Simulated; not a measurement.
## What a change does: band-structure calculation on AlTlF4

System: AlTlF4 (P4/mmm, 6 atoms in the cell).
Method of run A: DFT, r2SCAN, plane waves, PAW, no spin polarisation.

The structure derives from an entry of the Crystallography Open Database. The geometry comes from this level: r2scan-rvv10. Text and figures count atoms from 1; the logs count them from 0 in places.

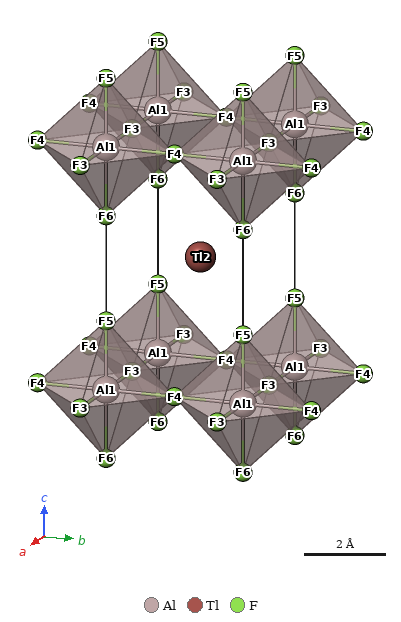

Figure 1. The structure as given in the input (polyhedral view of the cell of the calculation, seen slightly off an axis; polyhedra are completed across the faces of the cell; atoms are numbered from 1 in the order of the input).

### The input, run A
```yaml
crystal:
  lattice:
    - [3.6315656104, 0.0, 0.0]
    - [0.0, 3.6315656104, 0.0]
    - [0.0, 0.0, 6.2468757987]
  atoms:
    - { symbol: Al, position: [0.0, 0.0, 0.0] }
    - { symbol: Tl, position: [0.5, 0.5, 0.5] }
    - { symbol: F, position: [0.5, 0.0, 0.0] }
    - { symbol: F, position: [0.0, 0.5, 0.0] }
    - { symbol: F, position: [0.0, 0.0, 0.2831440738] }
    - { symbol: F, position: [0.0, 0.0, 0.7168559262] }
kpoints:
  mp_grid: { grid: [8, 8, 4] }
  band_path:
    path:
      - [0.0, 0.0, 0.0]
      - [0.0, 0.5, 0.0]
      - [0.5, 0.5, 0.0]
      - [0.0, 0.0, 0.5]
      - [0.0, 0.5, 0.5]
      - [0.5, 0.5, 0.5]
    npoints: 1
hamiltonian:
  xc: r2scan
scf:
  occupations: { method: fixed }
  n_extra_bands: 5
output:
  forces: true
  stress: true
  eigenvalues: true
```

Launched with:
```bash
dft run input.yaml --threads 2 --pin off --max-ram 3686MiB --backend cpu --events-out ev --progress --plain --runs-dir out
```

Hardware: 2 threads of Arm Neoverse V1, 24 GiB of memory available, shared host.

### Output, shortened to warnings, some set-up lines, iterations and results (run A)
```
Basis set: ecut = 500 eV, 2103 PW (Γ), exchange–correlation on 108×108×192 points (64 copies of the dense FFT grid, shifted against one another)
Symmetry: 16 space group operations
k-points: 45 of 256
Initial density: superposition of atomic densities (neutral atoms: chi_scale 0, normalization atom), corrected by the library's trained network
[...]
SCF iter   1: F=—  HF=-15245.831833 eV  |F-HF|=—  |Δ(HF+E_count)|=         —  Δρ=8.71e-3  dr2=5.46e-2  dr2_τ=1.80e-1  ethr=1.77e-3  ⟨swp⟩=4.8  Hψ=4698  notcnv=0  defer=122
SCF iter   2: F=—  HF=-15245.951436 eV  |F-HF|=—  |Δ(HF+E_count)|=   1.20e-1  Δρ=3.89e-3  dr2=7.64e-3  dr2_τ=1.27e-3  ethr=1.24e-4  ⟨swp⟩=2.2  Hψ=2671  notcnv=0  defer=130
SCF iter   3: F=—  HF=-15245.950401 eV  |F-HF|=—  |Δ(HF+E_count)|=   1.03e-3  Δρ=1.22e-3  dr2=7.67e-4  dr2_τ=1.10e-4  ethr=1.74e-5  ⟨swp⟩=2.0  Hψ=2070  notcnv=0  defer=135
SCF iter   4: F=—  HF=-15245.950223 eV  |F-HF|=—  |Δ(HF+E_count)|=   1.79e-4  Δρ=3.10e-4  dr2=3.86e-5  dr2_τ=8.79e-6  ethr=1.74e-6  ⟨swp⟩=2.0  Hψ=1808  notcnv=0  defer=132
SCF iter   5: F=—  HF=-15245.950219 eV  |F-HF|=—  |Δ(HF+E_count)|=   3.41e-6  Δρ=9.11e-5  dr2=4.11e-6  dr2_τ=6.48e-7  ethr=8.76e-8  ⟨swp⟩=2.0  Hψ=2063  notcnv=0  defer=48
SCF iter   6: F=—  HF=-15245.950219 eV  |F-HF|=—  |Δ(HF+E_count)|=   2.30e-7  Δρ=2.47e-5  dr2=2.51e-7  dr2_τ=5.95e-8  ethr=9.34e-9  ⟨swp⟩=2.0  Hψ=2127  notcnv=0  defer=48
SCF iter   7: F=-15245.950219 eV  HF=-15245.950219 eV  |F-HF|=1.59e-9  |Δ(HF+E_count)|=   8.48e-8  Δρ=5.38e-6  dr2=2.04e-8  dr2_τ=1.83e-9  ethr=2.27e-10  ⟨swp⟩=10.6  Hψ=6000  …
SCF 1 converged in 7 iterations: F = -15245.950219 eV  dr2 = 2.04e-8
NSCF: frozen V_eff on 6 k-points
SCF converged after 7 iterations
Free energy (F): -15245.950219 eV
Harris-Foulkes:  -15245.950219 eV  (|F-HF|=1.59e-9)
Internal energy: -15245.950219 eV  (E = F + TS)
E sigma→0 (E₀):  -15245.950219 eV
Fermi energy:    3.780052 eV
--- Per-component energies (eV) ---
  E_band       = -193.456204
  E_kinetic    = 1197.835106
  E_local      = -3287.445825  (includes V_loc(G=0)·N_el)
  E_nonlocal   = 618.215669
  E_hartree    = 1222.674565
  E_xc         = -576.204380
  E_vxc        = -657.879892  (∫ρ·V_xc dr)
  E_paw        = -11475.350250  (= ΣΔE_a)
  E_vpaw       = -557.508643  (= ΣTr[D̂ρ^β])
  E_aug_tail   = 0.004313  (compensation charges beyond the density's cutoff)
  E_vtau       = 47.969797  (kinetic-family band-sum trace: ∫τ·v_τ [+ j·A + Jᵃ·Aᵃ] dr)
  E_ewald      = -2946.533505
  E_core_change = 0.854087  (= ΣΔE_core)
  E_smearing   = -0.000000  (= −TS)
  E_closure    = 0.000000  (closes the sum)
  Σ components = -15245.950219   (vs F -15245.950219, Δ=0.00e0)
--- Forces (eV/Å), atoms counted from 1 ---
  atom   1  Al     0.00000000     0.00000000     0.00000000
  atom   2  Tl     0.00000000    -0.00000000     0.00000000
  atom   3  F     -0.00000000     0.00000000     0.00000000
  atom   4  F      0.00000000     0.00000000     0.00000000
  atom   5  F      0.00000000     0.00000000    -0.02788868
  atom   6  F      0.00000000     0.00000000     0.02788868
  max |Σ_I F_I| component: 2.45e-29 eV/Å
--- Stress (GPa, compression-positive) ---
        1.216287       0.000000       0.000000
        0.000000       1.216287       0.000000
        0.000000       0.000000       1.200524
  P = ⅓ Tr σ = 1.2110 GPa (12.110 kbar)
```

For run B the input was changed thus:
```diff
-  xc: r2scan
+  xc: pbe
```

Predict how the results change.

The total energies belong to different methods, so their difference says nothing on which is more stable or more accurate. The gap on the mesh goes from 4.75 to 4.28 eV. The pressure goes from 1.21 to 5.62 GPa. The largest force goes from 0.028 to 0.233 eV/Å. The functional changes from r2SCAN to PBE. The number of SCF iterations is the same. The default cutoff goes from 500 to 420 eV with the change. The plane waves at Γ go from 2103 to 1573. On the same kind of shared host run B took about 0.43 times as long.

### Output, shortened to warnings, some set-up lines, iterations and results (run B)
```
Basis set: ecut = 420 eV, 1573 PW (Γ), exchange–correlation on 50×50×90 points (8 copies of the dense FFT grid, shifted against one another)
Symmetry: 16 space group operations
k-points: 45 of 256
Initial density: superposition of atomic densities (neutral atoms: chi_scale 0, normalization atom), corrected by the library's trained network
[...]
SCF iter   1: F=—  HF=-15221.771369 eV  |F-HF|=—  |Δ(HF+E_count)|=         —  Δρ=6.43e-4  dr2=1.84e-4  ethr=1.77e-3  ⟨swp⟩=4.6  Hψ=4603  notcnv=0  defer=115
SCF iter   2: F=—  HF=-15221.772550 eV  |F-HF|=—  |Δ(HF+E_count)|=   1.18e-3  Δρ=3.70e-4  dr2=7.18e-5  ethr=4.19e-7  ⟨swp⟩=2.6  Hψ=2685  notcnv=0  defer=135
SCF iter   3: F=—  HF=-15221.771109 eV  |F-HF|=—  |Δ(HF+E_count)|=   1.44e-3  Δρ=2.67e-4  dr2=3.13e-5  ethr=1.63e-7  ⟨swp⟩=2.0  Hψ=2250  notcnv=0  defer=135
SCF iter   4: F=—  HF=-15221.771101 eV  |F-HF|=—  |Δ(HF+E_count)|=   8.30e-6  Δρ=7.18e-5  dr2=3.47e-6  ethr=7.10e-8  ⟨swp⟩=2.2  Hψ=1702  notcnv=0  defer=135
SCF iter   5: F=—  HF=-15221.771101 eV  |F-HF|=—  |Δ(HF+E_count)|=   3.80e-7  Δρ=2.49e-5  dr2=4.05e-7  ethr=7.89e-9  ⟨swp⟩=2.0  Hψ=1784  notcnv=0  defer=135
SCF iter   6: F=—  HF=-15221.771102 eV  |F-HF|=—  |Δ(HF+E_count)|=   4.32e-7  Δρ=1.95e-5  dr2=1.73e-7  ethr=2.27e-10  ⟨swp⟩=11.0  Hψ=6277  notcnv=0
SCF iter   7: F=-15221.771102 eV  HF=-15221.771102 eV  |F-HF|=4.69e-9  |Δ(HF+E_count)|=   4.44e-8  Δρ=3.77e-6  dr2=6.25e-9  ethr=2.27e-10  ⟨swp⟩=4.0  Hψ=3949  notcnv=0
SCF 1 converged in 7 iterations: F = -15221.771102 eV  dr2 = 6.25e-9
NSCF: frozen V_eff on 6 k-points
SCF converged after 7 iterations
Free energy (F): -15221.771102 eV
Harris-Foulkes:  -15221.771102 eV  (|F-HF|=4.69e-9)
Internal energy: -15221.771102 eV  (E = F + TS)
E sigma→0 (E₀):  -15221.771102 eV
Fermi energy:    4.205191 eV
--- Per-component energies (eV) ---
  E_band       = -156.786088
  E_kinetic    = 1190.888711
  E_local      = -3277.346321  (includes V_loc(G=0)·N_el)
  E_nonlocal   = 621.248698
  E_hartree    = 1215.203322
  E_xc         = -592.840038
  E_vxc        = -583.916253  (∫ρ·V_xc dr)
  E_paw        = -11432.400359  (= ΣΔE_a)
  E_vpaw       = -538.078038  (= ΣTr[D̂ρ^β])
  E_aug_tail   = 0.008390  (compensation charges beyond the density's cutoff)
  E_ewald      = -2946.533505
  E_smearing   = -0.000000  (= −TS)
  E_closure    = 0.000000  (closes the sum)
  Σ components = -15221.771102   (vs F -15221.771102, Δ=0.00e0)
--- Forces (eV/Å), atoms counted from 1 ---
  atom   1  Al     0.00000000    -0.00000000     0.00000000
  atom   2  Tl     0.00000000    -0.00000000     0.00000000
  atom   3  F      0.00000000     0.00000000     0.00000000
  atom   4  F      0.00000000     0.00000000     0.00000000
  atom   5  F      0.00000000     0.00000000     0.23270527
  atom   6  F      0.00000000     0.00000000    -0.23270527
  max |Σ_I F_I| component: 2.86e-29 eV/Å
--- Stress (GPa, compression-positive) ---
        5.480489       0.000000       0.000000
        0.000000       5.480489       0.000000
        0.000000       0.000000       5.905636
  P = ⅓ Tr σ = 5.6222 GPa (56.222 kbar)
```

### The two runs side by side

| quantity | run A | run B |
| --- | --- | --- |
| outcome | converged | converged |
| free energy per atom (eV) | −2540.9917 | −2536.9619 |
| gap on the mesh (eV) | 4.75 | 4.28 |
| pressure (GPa) | 1.21 | 5.62 |
| largest force (eV/Å) | 0.028 | 0.233 |
| SCF iterations | 7 | 7 |
| irreducible k-points | 45 | 45 |
| plane waves at Γ | 2103 | 1573 |
| wall time (shared host) | 9.3 s | 4 s |

For both runs: Spin–orbit coupling is left out, which matters for Tl. For run B: The cell is under a pressure of 5.6 GPa at this level, so it is not at its equilibrium volume.
